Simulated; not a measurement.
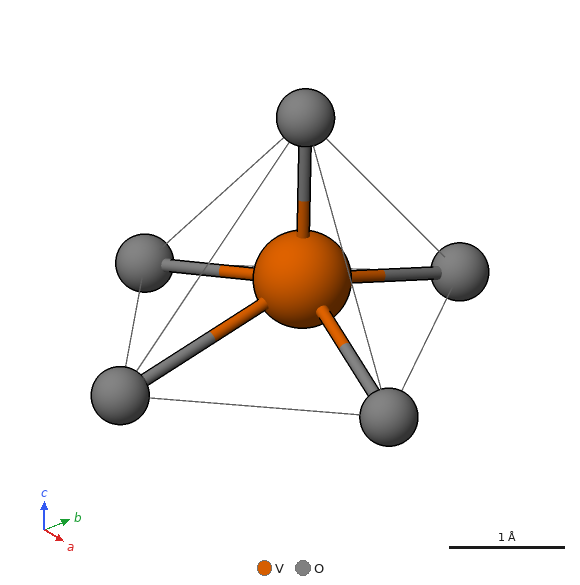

Coordination of V in V2O5 (Pmmn). Shape measures S are computed against regular polyhedra or, for capped shapes, the nearer of the equal-edge and equal-bond forms. Origin: the end point of a relaxation with the program, DFT, PBE-D3(BJ), plane waves, PAW.

> Name the coordination polyhedron and say how regular it is.

VO5: a clearly distorted square pyramid (coordination number 5, S = 1.18; next best trigonal bipyramid, S = 6.5).

> How long are the bonds?

1 × V–O 1.58 Å, 1 × V–O 1.78 Å, 2 × V–O 1.88 Å and 1 × V–O 2.05 Å. The next neighbour, not counted, lies at 2.82 Å.

The PBE-D3(BJ) relaxation behind this (14 atoms in its input) needed 65 s of wall time on 4 threads of Arm Neoverse V2, with a peak memory of 0.78 GiB. The host was shared with other jobs. The program was a development build.
